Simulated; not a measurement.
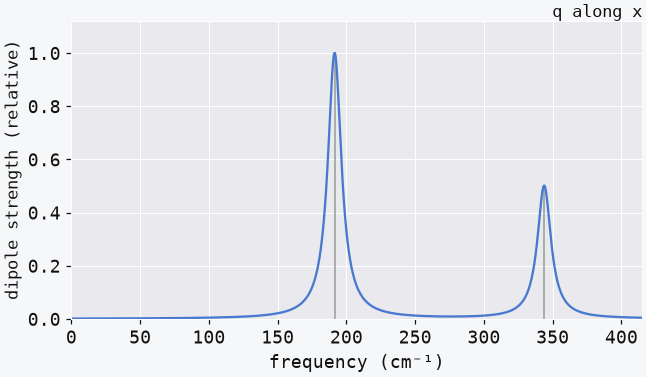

Plotted: polar optical modes, transverse and longitudinal, approaching the zone centre along x. Lines are broadened by Lorentzians of 12 cm⁻¹ full width; the spectrum is scaled to its strongest line.

How it was computed, with an electronic-structure code: optical phonons of an insulator on the approach to the zone centre along x, y and z with the field of polar modes, imaginary frequencies are negative; plane waves with PAW datasets. Level: PBEsol, no spin polarisation.

Question: For which of these solids was it computed?
A. LiBr, Fm-3m (No. 225), 19.4 Å³/atom
B. CaSe, Fm-3m (No. 225), 24.8 Å³/atom
C. CsH, Fm-3m (No. 225), 31.5 Å³/atom

Answer: A, LiBr: strongest line at 191.4, highest clear line at 343.8 cm⁻¹. The others give: CsH, strongest line at 378.6, highest clear line at 671.9 cm⁻¹; CaSe, strongest line at 189.1, highest clear line at 265.7 cm⁻¹.

Cost: 3 timed runs behind this (PBEsol phonon) took 52 to 97 s of wall time each, on one thread (processor not recorded). Launch command: `dft run input.yaml --threads 1 --pin off --max-ram 1228MiB --backend cpu --events-out ev --progress --plain --runs-dir out`. The program was a development build.
